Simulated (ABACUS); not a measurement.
# BN (R3m) in ABACUS: further runs

The runs below take BN through single point, relaxation of cell and atoms, with TM, PBE, OLYP.

All numbers are computed with ABACUS 3.10.1; they aren't measurements. Logs are shortened: lines on timing, memory, paths and dates and some standing lists are left out, and cuts for length are marked.

### 1 The crystal as given

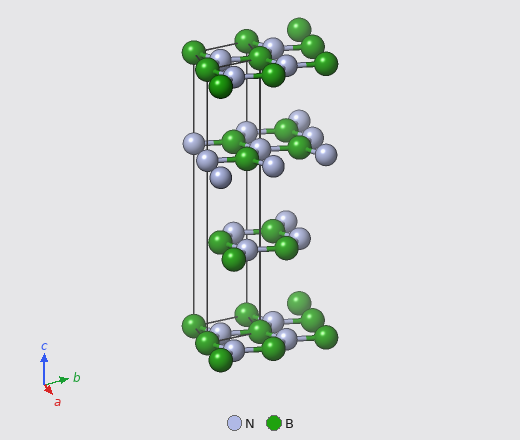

The structure, seen slightly off an axis (nitrogen light blue, boron green).

The cell is a database's computed one.

### 2 Single point, TM

Input file run_abacus.py:

```python
"""ABACUS run from a structure file: ASE reads it, the script writes STRU, KPT and INPUT."""
import re
import subprocess
from ase.io import read
from ase.units import Bohr

atoms = read("BN.xyz")
atoms = atoms[(-atoms.numbers).argsort(kind="stable")]  # ABACUS lists atoms element by element
pseudo = {'N': 'N_ONCV_PBE-1.2.upf', 'B': 'B_ONCV_PBE-1.2.upf'}
orbital = {}
magmoms = None
kmesh = [8, 8, 8]
params = {
    'suffix': 'BN',
    'calculation': 'scf',
    'basis_type': 'pw',
    'pseudo_dir': './',
    'symmetry': 1,
    'dft_functional': 'MGGA_X_TM+MGGA_C_TM',
    'ecutwfc': 97,
    'pseudo_rcut': 10,
    'nspin': 1,
    'nbands': 14,
    'ks_solver': 'dav',
    'smearing_method': 'fd',
    'smearing_sigma': 0.00367493,
    'scf_thr': 1e-08,
    'scf_nmax': 100,
    'mixing_type': 'broyden',
    'mixing_beta': 0.7,
    'cal_force': 1,
    'cal_stress': 1,
    'mixing_tau': 1,
    'out_chg': 1,
    'kpar': 4,
}

symbols = atoms.get_chemical_symbols()
elements = list(dict.fromkeys(symbols))
lines = ["ATOMIC_SPECIES"] + [f"{e} {atoms.get_masses()[symbols.index(e)]:.4f} {pseudo[e]}" for e in elements]
if orbital:
    lines += ["", "NUMERICAL_ORBITAL"] + [orbital[e] for e in elements]
lines += ["", "LATTICE_CONSTANT", f"{1 / Bohr:.10f}", "", "LATTICE_VECTORS"]
lines += [" ".join(f"{x:.10f}" for x in v) for v in atoms.cell]
lines += ["", "ATOMIC_POSITIONS", "Direct"]
for e in elements:
    lines += ["", e, "0.0", str(symbols.count(e))]
    for i, p in enumerate(atoms.get_scaled_positions(wrap=False)):
        if symbols[i] == e:
            mag = "" if magmoms is None else " mag " + " ".join(str(x) for x in (magmoms[i] if isinstance(magmoms[i], list) else [magmoms[i]]))
            lines.append(" ".join(f"{x:.10f}" for x in p) + " 1 1 1" + mag)
open("STRU", "w").write("\n".join(lines) + "\n")
open("KPT", "w").write("K_POINTS\n0\nGamma\n%d %d %d 0 0 0\n" % tuple(kmesh))
open("INPUT", "w").write("INPUT_PARAMETERS\n" + "".join(f"{k:<20s}{v}\n" for k, v in params.items()))

done = subprocess.run(['mpirun', '-np', '4', 'abacus'])
if done.returncode:
    raise SystemExit(done.returncode)
log = open("OUT.BN/running_scf.log").read()
print("final energy (eV):", re.findall(r"FINAL_ETOT_IS (\S+)", log))
```

Input file BN.xyz:

```xyz
2
Lattice="1.2511217832 0.7223354983 3.3729344033 -1.2511217832 0.7223354983 3.3729344033 0.0000000000 -1.4446709966 3.3729344033" Properties=species:S:1:pos:R:3 pbc="T T T"
N      0.0000000000      0.0000000000      6.7516520399
B      0.0000000000      0.0000000000      0.0033270625
```

Potentials or basis: SG15 ONCV 1.2 PBE, plane waves.

Run with:

```
> OMP_NUM_THREADS=1 python run_abacus.py > log
```

running log:

```text
ABACUS v3.10.1

               Atomic-orbital Based Ab-initio Computation at UStc

 ------------------------------------------------------------------------------------

 READING GENERAL INFORMATION
                           global_out_dir = OUT.BN/
                           global_in_card = INPUT
                               pseudo_dir = ./
                              orbital_dir =
                                    DSIZE = 4
                                    GSIZE = 1
[... 5 lines left out ...]

 READING ATOM TYPE 1
                               atom label = N
                      L=0, number of zeta = 1
                      L=1, number of zeta = 1
                      L=2, number of zeta = 1
             number of atom for this type = 1

 READING ATOM TYPE 2
                               atom label = B
                      L=0, number of zeta = 1
                      L=1, number of zeta = 1
                      L=2, number of zeta = 1
             number of atom for this type = 1

                        TOTAL ATOM NUMBER = 2
DIRECT COORDINATES
    atom                   x                   y                   z     mag                  vx                  vy                  vz
taud_N1            0.6672382000        0.6672382000        0.6672382000  0.0000        0.0000000000        0.0000000000        0.0000000000
taud_B1            0.0003288000        0.0003288000        0.0003288000  0.0000        0.0000000000        0.0000000000        0.0000000000

                          Volume (Bohr^3) = 123.422
                             Volume (A^3) = 18.2893

 Lattice vectors: (Cartesian coordinate: in unit of a_0)
             +1.25112           +0.722335            +3.37293
             -1.25112           +0.722335            +3.37293
                   +0            -1.44467            +3.37293
 Reciprocal vectors: (Cartesian coordinate: in unit of 2 pi/a_0)
            +0.399641           +0.230733          +0.0988259
            -0.399641           +0.230733          +0.0988259
                   +0           -0.461466          +0.0988259
 The esolver type has been set to : ksdft_pw

                PAO radial cut off (Bohr) = 10

 Read in pseudopotential file is N_ONCV_PBE-1.2.upf
                     pseudopotential type = NC
          exchange-correlation functional = PBE
                 nonlocal core correction = 0
                        valence electrons = 5
                                     lmax = 1
                           number of zeta = 0
                     number of projectors = 4
                           L of projector = 0
                           L of projector = 0
                           L of projector = 1
                           L of projector = 1
 XC functional updated to : MGGA_X_TM+MGGA_C_TM
          exchange-correlation functional = MGGA_X_TM+MGGA_C_TM
                PAO radial cut off (Bohr) = 10
[... 179 lines left out ...]
 projector 3 L=1
 projector 4 L=1
 B non-local projectors:
 projector 1 L=0
 projector 2 L=0
 projector 3 L=1
 projector 4 L=1
      TOTAL NUMBER OF NONLOCAL PROJECTORS = 16

 Init Non-Local PseudoPotential table :
 Init Non-Local-Pseudopotential done.

                                     npwx = 2009

 -------------------------------------------
 SELF-CONSISTENT
 -------------------------------------------
                                 init_chg = atomic

 PW ALGORITHM --------------- ION=   1  ELEC=   1--------------------------------

 Density error is 0.327833889945
                          Error Threshold = 0.01
----------------------------------------------------------
     Energy           Rydberg                 eV
----------------------------------------------------------
 E_KohnSham     -25.6206071526       -348.5862434950
 E_Harris       -23.3828008158       -318.1393262933
 E_Fermi        0.3489767057         4.7480716671
----------------------------------------------------------
[... 63 lines left out ...]
 Density error is 4.12470854226e-10
                          Error Threshold = 7.66231066488e-10
----------------------------------------------------------
     Energy           Rydberg                 eV
----------------------------------------------------------
 E_KohnSham     -25.7040935485       -349.7221341842
 E_KS(sigma->0) -25.7040935485       -349.7221341842
 E_Harris       -25.7041110230       -349.7223719369
 E_band         -1.5662657261        -21.3101384575
 E_one_elec     -8.7811522418        -119.4737054943
 E_Hartree      8.4210944493         114.5748679064
 E_xc           -7.3232708879        -99.6382120727
 E_Ewald        -18.0207648680       -245.1850845236
 E_entropy(-TS) -0.0000000000        -0.0000000000
 E_descf        0.0000000000         0.0000000000
 E_exx          0.0000000000         0.0000000000
 E_Fermi        0.4420112205         6.0138711794
----------------------------------------------------------

 charge density convergence is achieved
 final etot is -349.72213418 eV
 EFERMI = 6.0138711794 eV

 STATE ENERGY(eV) AND OCCUPATIONS    NSPIN == 1
 1/17 kpoint (Cartesian) = 0.0000 0.0000 0.0000 (1975 pws)
       1       -13.4521     0.00390625
       2       0.298573     0.00390625
       3        3.18090     0.00390625
       4        3.18090     0.00390625
       5        9.54357    8.57388e-34
       6        16.6458        0.00000
       7        16.6458        0.00000
       8        17.9520        0.00000
       9        19.7824        0.00000
      10        30.4041        0.00000
      11        31.8938        0.00000
      12        33.8138        0.00000
      13        33.8138        0.00000
      14        36.0906        0.00000
[... 66 lines left out ...]
       1       -13.1340      0.0234375
       2       0.514878      0.0234375
       3        2.00520      0.0234375
       4        2.63015      0.0234375
       5        10.3568    4.44432e-40
       6        16.3996        0.00000
       7        16.9647        0.00000
       8        17.9399        0.00000
       9        20.7009        0.00000
      10        28.4400        0.00000
      11        31.1245        0.00000
      12        32.0708        0.00000
      13        33.4709        0.00000
      14        38.0250        0.00000

[... levels at 11 further k points ...]

------------------------------------------------------------------------------------------
 TOTAL-FORCE (eV/Angstrom)
------------------------------------------------------------------------------------------
                        N1         0.0000000000         0.0000000000        -0.0187507318
                        B1         0.0000000000         0.0000000000         0.0187507318
------------------------------------------------------------------------------------------

----------------------------------------------------------------
 TOTAL-STRESS (KBAR)
----------------------------------------------------------------
        13.2653134759         0.0000000000         0.0000000000
        -0.0000000000        13.2653134766         0.0000000000
        -0.0000000000        -0.0000000000       -13.2039617203
----------------------------------------------------------------
 TOTAL-PRESSURE: 4.442222 KBAR

 --------------------------------------------
 !FINAL_ETOT_IS -349.7221341841676576 eV
 --------------------------------------------
```

INPUT:

```text
INPUT_PARAMETERS
suffix              BN
calculation         scf
basis_type          pw
pseudo_dir          ./
symmetry            1
dft_functional      MGGA_X_TM+MGGA_C_TM
ecutwfc             97
pseudo_rcut         10
nspin               1
nbands              14
ks_solver           dav
smearing_method     fd
smearing_sigma      0.00367493
scf_thr             1e-08
scf_nmax            100
mixing_type         broyden
mixing_beta         0.7
cal_force           1
cal_stress          1
mixing_tau          1
out_chg             1
kpar                4
```

STRU:

```text
ATOMIC_SPECIES
N 14.0070 N_ONCV_PBE-1.2.upf
B 10.8100 B_ONCV_PBE-1.2.upf

LATTICE_CONSTANT
1.8897261258

LATTICE_VECTORS
1.2511217832 0.7223354983 3.3729344033
-1.2511217832 0.7223354983 3.3729344033
0.0000000000 -1.4446709966 3.3729344033

ATOMIC_POSITIONS
Direct

N
0.0
1
0.6672382000 0.6672382000 0.6672382000 1 1 1

B
0.0
1
0.0003288000 0.0003288000 0.0003288000 1 1 1
```

It took 45 s on 4 MPI ranks of Intel Xeon Platinum 8488C (Sapphire Rapids), shared host; peak memory 0.36 GiB.

What came out:

```
Free energy            : -349.7221 eV
Pressure               : 0.4 GPa
Largest force          : 0.019 eV/Å
Band gap on the k mesh : 4.35 eV, indirect (least direct gap 5.06 eV)
```

Forces on the atoms (eV/Å):
```
N    0.000  0.000 -0.019
B    0.000  0.000  0.019
```

Caveat: the potentials were made for another functional, which shifts forces and pressure. A k mesh can miss the band edges.

(Continued in part 2 of 2.)
